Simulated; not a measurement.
## Single-point calculation, with input and output: C$_{10}$N (part 1 of 2)

System: C$_{10}$N (slab, 22 atoms in the cell).
Method: DFT PBE, scalar-relativistic, plane waves, PAW, PAW set soft_1, no spin polarisation.

The structure derives from an entry of the Crystallography Open Database. Figures and captions count atoms from 1; the log counts them from 0 in places.

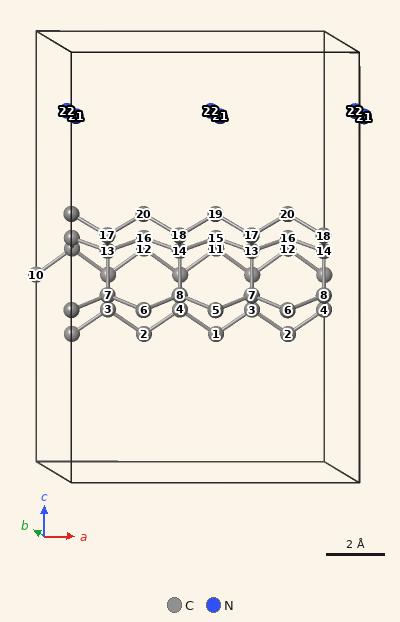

**Figure 1.** The structure as given in the input (ball-and-stick view of the 2 × 1 repeat of the cell, with the vacuum cut short, seen slightly off an axis; atoms are numbered from 1 in the order of the input). An atom can appear more than once, as a periodic image. Near neighbours in the periodic cell (some may lie outside the picture): C has 2 C at 1.48 to 1.54 Å; C has 4 C at 1.48 to 1.58 Å; C has 3 C at 1.48 to 1.57 Å; N has 1 N at 1.26 Å.

Input file
```yaml
crystal:
  lattice:
    - [5.0231639039, 0.0, 0.0]
    - [-1.255790976, 4.7123390274, 0.0]
    - [0.0, 0.0, 22.5881796767]
  atoms:
    - { symbol: C, position: [0.1817270501, 0.7269082003, 0.1770837694] }
    - { symbol: C, position: [0.6817270501, 0.7269082003, 0.1770837694] }
    - { symbol: C, position: [0.4247982874, 0.6991931497, 0.2162749884] }
    - { symbol: C, position: [0.9247982874, 0.6991931497, 0.2162749884] }
    - { symbol: C, position: [0.0586753989, 0.2347015955, 0.2305120015] }
    - { symbol: C, position: [0.5586753989, 0.2347015955, 0.2305120015] }
    - { symbol: C, position: [0.3511126074, 0.4044504294, 0.2482688348] }
    - { symbol: C, position: [0.8511126074, 0.4044504294, 0.2482688348] }
    - { symbol: C, position: [0.4849897188, 0.9399588753, 0.2625058479] }
    - { symbol: C, position: [0.9849897188, 0.9399588753, 0.2625058479] }
    - { symbol: C, position: [0.2292626794, 0.9170064995, 0.3042179586] }
    - { symbol: C, position: [0.7292626794, 0.9170064995, 0.3042179586] }
    - { symbol: C, position: [0.3665495776, 0.4663725102, 0.3154390383] }
    - { symbol: C, position: [0.8665495776, 0.4663725102, 0.3154390383] }
    - { symbol: C, position: [0.1543040089, 0.6171751838, 0.3306208361] }
    - { symbol: C, position: [0.6543040089, 0.6171751838, 0.3306208361] }
    - { symbol: C, position: [0.2933854647, 0.173795389, 0.3493247102] }
    - { symbol: C, position: [0.7933854647, 0.173795389, 0.3493247102] }
    - { symbol: C, position: [0.0625066311, 0.2503426681, 0.3802068073] }
    - { symbol: C, position: [0.5625066311, 0.2503426681, 0.3802068073] }
    - { symbol: "N", position: [0.0433854647, 1.0446122417, 0.5395821997] }
    - { symbol: "N", position: [0.0433854647, 1.3029785364, 0.5395821997] }
basis:
  ecutwfc: 420
kpoints:
  mp_grid: { grid: [6, 6, 1] }
hamiltonian:
  xc: pbe
  pseudopotentials: { kind: paw, paw: { folder: soft_1 } }
scf:
  occupations: { method: gaussian, width: 0.05 }
output:
  forces: true
  eigenvalues: true
  write_density: true
  write_potential: true
  elf: true
  volumetric_format: npy
efield:
  axis: 3
  dipole_correction: true
  ramp_width: 0.04
```

Hardware: 2 threads of Arm Neoverse N1, 98 GiB of memory available, shared host.

Command:
```bash
dft run input.yaml --threads 2 --pin off --max-ram 6144MiB --backend cpu --events-out ev --progress --plain --runs-dir out
```

The program's output
```
Engine: dft, aarch64-unknown-linux-gnu
Pseudopotentials: kind: paw
Pseudopotential: C, paw, valence charge 4, recommended cutoff 420 eV (normal), [file]
Pseudopotential: N, paw, valence charge 5, recommended cutoff 420 eV (normal), [file]
Functional definition: PBE
  parameter kappa = 0.804
  parameter beta = 0.06672455060314922
  exchange = pbe_x(kappa = kappa, mu = beta*pi^2/3)
  correlation = pbe_c(beta = beta)
Crystal: 22 atoms, lattice volume = 534.681 Å³
Basis set: ecut = 420 eV, 10443 PW (Γ), exchange–correlation on 72×72×320 points (8 copies of the dense FFT grid, shifted against one another)
Bands: 67, of which v1, the nominal top of the filled ones, is band 45 counted from 1 (44 counted from 0)
Symmetry: 1 space group operations
Space group: P1 (ITA 1), of the structure as read, at distance tolerance 8.1e-5 Å
k-points: 20 of 36 (time reversal used)
Non-local potential: C, projectors of the file, l = 0: 2, l = 1: 2, l = 2: 1
Non-local potential: N, projectors of the file, l = 0: 2, l = 1: 2, l = 2: 1
PAW form: soft (Blöchl's): semilocal exchange-correlation on the pseudo side does not see the compensation charge
PAW one-centre angular grid: C, 110 points (default); XC on 64 Gauss nodes
PAW one-centre angular grid: N, 110 points (default); XC on 64 Gauss nodes
Initial wavefunctions: pseudopotential atomic-orbital guess
Functional: x = pbe(κ = 0.804, μ = 0.2195149727645171), c = pbe(β = 0.06672455060314922)
SCF iter   1: F=—  HF=-5765.703098 eV  |F-HF|=—  |Δ(HF+E_count)|=         —  Δρ=6.60e-2  dr2=1.90e1  ethr=3.10e-3  p=0.000 e·Å  D=7.06e-9 V/Å  ΔV_dip=-0.00 eV  dr2_dipole=6.49e-1  V_vac-E_F(+/−)=8.25/8.25 eV  ⟨swp⟩=7.3  Hψ=6907  notcnv=0  defer=165
efield: sawtooth ramp at fractional position 0.8383 (placed from the atoms, in the widest stretch of the axis that holds none; the zero of the levels goes with the place), width 0.0400; the density the first Hamiltonian is built on has a dipole p = 0.000 e·Å; the dipole correction subtracts the counter field D = 7.06e-9 V/Å, which shifts the + side's vacuum level by -0.00 eV against the − side's; the planar-averaged density in the ramp window peaks in size at 1.4e-6 e/Å³
preconditioner: auto → LDOS  [metal: Δε(μ)=0.026 eV  Ē_g=14.074 eV  σ=0.050 eV  W_gap=0.28  n_scr=76 (ndim 8)  ℏωp=15.2 eV  f_vac=0.600  D(μ)=12.94/eV (n_scr^D=78)  β→1.0]
SCF iter   2: F=—  HF=-5760.214386 eV  |F-HF|=—  |Δ(HF+E_count)|=    5.49e0  Δρ=2.03e-2  dr2=4.36e0  ethr=3.10e-3  p=0.127 e·Å  D=4.28e-2 V/Å  ΔV_dip=-0.97 eV  dr2_dipole=7.19e-1  V_vac-E_F(+/−)=6.84/7.81 eV  ⟨swp⟩=4.0  Hψ=3495  notcnv=0  defer=314
SCF iter   3: F=—  HF=-5760.098134 eV  |F-HF|=—  |Δ(HF+E_count)|=   1.16e-1  Δρ=7.54e-3  dr2=4.37e-1  ethr=3.10e-3  p=0.110 e·Å  D=3.73e-2 V/Å  ΔV_dip=-0.84 eV  dr2_dipole=2.91e-2  V_vac-E_F(+/−)=6.76/7.60 eV  ⟨swp⟩=2.1  Hψ=2203  notcnv=0  defer=306
SCF iter   4: F=—  HF=-5760.135170 eV  |F-HF|=—  |Δ(HF+E_count)|=   3.70e-2  Δρ=9.51e-3  dr2=7.71e-1  ethr=4.86e-4  p=0.162 e·Å  D=5.50e-2 V/Å  ΔV_dip=-1.24 eV  dr2_dipole=5.99e-2  V_vac-E_F(+/−)=6.21/7.45 eV  ⟨swp⟩=3.1  Hψ=2642  notcnv=0  defer=280
SCF iter   5: F=—  HF=-5760.082227 eV  |F-HF|=—  |Δ(HF+E_count)|=   5.29e-2  Δρ=6.18e-3  dr2=3.71e-1  ethr=4.86e-4  p=0.173 e·Å  D=5.85e-2 V/Å  ΔV_dip=-1.32 eV  dr2_dipole=3.91e-2  V_vac-E_F(+/−)=6.08/7.40 eV  ⟨swp⟩=3.0  Hψ=2139  notcnv=0  defer=280
SCF iter   6: F=—  HF=-5760.045509 eV  |F-HF|=—  |Δ(HF+E_count)|=   3.67e-2  Δρ=2.49e-3  dr2=8.36e-2  ethr=4.13e-4  p=0.170 e·Å  D=5.75e-2 V/Å  ΔV_dip=-1.30 eV  dr2_dipole=1.48e-2  V_vac-E_F(+/−)=6.06/7.36 eV  ⟨swp⟩=2.0  Hψ=1411  notcnv=0  defer=280
SCF iter   7: F=—  HF=-5760.039619 eV  |F-HF|=—  |Δ(HF+E_count)|=   5.89e-3  Δρ=9.65e-4  dr2=1.55e-2  ethr=9.28e-5  p=0.172 e·Å  D=5.84e-2 V/Å  ΔV_dip=-1.32 eV  dr2_dipole=3.28e-3  V_vac-E_F(+/−)=5.99/7.31 eV  ⟨swp⟩=2.0  Hψ=2601  notcnv=0  defer=280
SCF iter   8: F=—  HF=-5760.039314 eV  |F-HF|=—  |Δ(HF+E_count)|=   3.05e-4  Δρ=4.06e-4  dr2=2.50e-3  ethr=1.72e-5  p=0.174 e·Å  D=5.90e-2 V/Å  ΔV_dip=-1.33 eV  dr2_dipole=4.25e-4  V_vac-E_F(+/−)=5.95/7.28 eV  ⟨swp⟩=1.0  Hψ=1060  notcnv=0  defer=280
SCF iter   9: F=—  HF=-5760.039337 eV  |F-HF|=—  |Δ(HF+E_count)|=   2.38e-5  Δρ=1.76e-4  dr2=5.05e-4  ethr=2.78e-6  p=0.173 e·Å  D=5.87e-2 V/Å  ΔV_dip=-1.33 eV  dr2_dipole=8.35e-5  V_vac-E_F(+/−)=5.96/7.28 eV  ⟨swp⟩=1.9  Hψ=1119  notcnv=0  defer=280
SCF iter  10: F=—  HF=-5760.039326 eV  |F-HF|=—  |Δ(HF+E_count)|=   1.15e-5  Δρ=6.58e-5  dr2=6.57e-5  ethr=5.62e-7  p=0.174 e·Å  D=5.88e-2 V/Å  ΔV_dip=-1.33 eV  dr2_dipole=2.48e-6  V_vac-E_F(+/−)=5.96/7.28 eV  ⟨swp⟩=2.0  Hψ=1764  notcnv=0  defer=280
SCF iter  11: F=—  HF=-5760.039436 eV  |F-HF|=—  |Δ(HF+E_count)|=   1.10e-4  Δρ=2.32e-5  dr2=5.19e-6  ethr=7.30e-8  p=0.173 e·Å  D=5.87e-2 V/Å  ΔV_dip=-1.33 eV  dr2_dipole=1.92e-7  V_vac-E_F(+/−)=5.96/7.29 eV  ⟨swp⟩=2.0  Hψ=1459  notcnv=0  defer=280
SCF iter  12: F=—  HF=-5760.039439 eV  |F-HF|=—  |Δ(HF+E_count)|=   2.57e-6  Δρ=1.01e-5  dr2=9.81e-7  ethr=5.76e-9  p=0.174 e·Å  D=5.87e-2 V/Å  ΔV_dip=-1.33 eV  dr2_dipole=2.79e-8  V_vac-E_F(+/−)=5.96/7.29 eV  ⟨swp⟩=2.0  Hψ=1749  notcnv=0  defer=280
SCF iter  13: F=—  HF=-5760.039439 eV  |F-HF|=—  |Δ(HF+E_count)|=   3.46e-7  Δρ=6.69e-6  dr2=3.58e-7  ethr=1.09e-9  p=0.174 e·Å  D=5.87e-2 V/Å  ΔV_dip=-1.33 eV  dr2_dipole=3.72e-11  V_vac-E_F(+/−)=5.96/7.29 eV  ⟨swp⟩=2.0  Hψ=1845  notcnv=0  defer=280
SCF iter  14: F=—  HF=-5760.039439 eV  |F-HF|=—  |Δ(HF+E_count)|=   1.13e-7  Δρ=6.35e-6  dr2=2.85e-7  ethr=3.98e-10  p=0.174 e·Å  D=5.87e-2 V/Å  ΔV_dip=-1.33 eV  dr2_dipole=5.60e-9  V_vac-E_F(+/−)=5.96/7.29 eV  ⟨swp⟩=2.0  Hψ=1905  notcnv=0  defer=280
SCF iter  15: F=-5760.039439 eV  HF=-5760.039439 eV  |F-HF|=2.58e-8  |Δ(HF+E_count)|=   4.99e-9  Δρ=2.19e-6  dr2=4.66e-8  ethr=1.11e-10  p=0.174 e·Å  D=5.88e-2 V/Å  ΔV_dip=-1.33 eV  dr2_dipole=4.55e-9  V_vac-E_F(+/−)=5.96/7.29 eV  ⟨swp⟩=36.1  Hψ=17730  notcnv=0
SCF 1 converged in 15 iterations: F = -5760.039439 eV  dr2 = 4.66e-8
  greatest PAW one-centre occupation: 0.846 electrons in one spin orbital (limit 2), on the N atom at site 21 (counted from 0), in its partial waves of l = 0
```

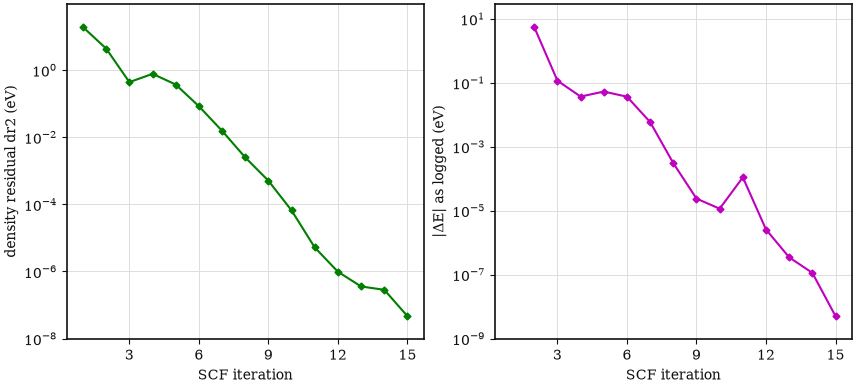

**Figure 2.** Convergence of the self-consistent field: density residual dr2 and size of the energy change against the SCF iteration. The residual falls almost steadily, with no more than small rises.

```
WARN: The output density's exchange-correlation potential varies sharply where the density is thin. Do not read a vacuum level from v_tot or v_xc, or from such a field of the output density. On a cell that repeats whose density bears no net charge and no dipole along the vacuum's axis use v_es (v_loc + v_h of the components); under efield.dipole_correction with no amplitude use v_es + v_field, which holds any external_charges[].barrier, or the levels of the report's work_function block, which leave it out; under a non-zero efield.amplitude the vacuum is tilted and has no level; on a cell that repeats and bears such a dipole with no correction it is tilted too, and efield.dipole_correction with no amplitude gives each side of its ramp a level where efield: is served; in a cell that repeats whose density bears a net charge (total_charge, or a fill off its count) it is curved and has none; of a slab under crystal.periodic whose density bears no net charge use v_es, which has a level on each side, short of where the two are joined; of another it falls or rises all the way out and has none; of a slab beside external_charges read slab_vacuum_level instead, which it has where they leave it neutral. The grid or the basis barely resolves most such structure, and the values can differ between equally converged runs; as a rule a tighter scf.convergence.dr2_threshold does not remove it. Where the density itself ripples (under the LDA too) a higher basis.ecutwfc lessens it. The files hold the spikes' plane waves up to the density's cutoff. Files: v_tot_of_output_density and the like, and their columns of v_z.tsv (output.write_potential); v_xc_of_output_density and the like, and their columns of v_comp_z.tsv (output.write_potential_components). Measured: with its Gaussian average of σ = 0.25 Å subtracted twice, the exchange-correlation potential is over 0.1 eV at 2328 of the grid points where the equally averaged density (valence and model cores) is under 1e-3 e/Å³, and 1.56 eV at the most among them, at an averaged density of 5.8e-4 e/Å³. The input density's (outcome.potential() and, of a run that writes arrays, v_tot and v_xc) is over 0.1 eV, so measured, at 2294 points of its own thin density, 1.56 eV at the most. See output.write_potential in the manual, Limitations
SCF converged after 15 iterations
Free energy (F): -5760.039439 eV
Harris-Foulkes:  -5760.039439 eV  (|F-HF|=2.58e-8)
Internal energy: -5760.027724 eV  (E = F + TS)
E sigma→0 (E₀):  -5760.033582 eV
Entropy (-TS):   -0.011715 eV (-0.533 meV/atom)
Fermi energy:    -1.792253 eV
```

Run time: the PBE single point behind this (22 atoms in its input) took 2.1 min on 2 threads of Arm Neoverse N1. The machine was shared, so the time is rough. The program was a development build.
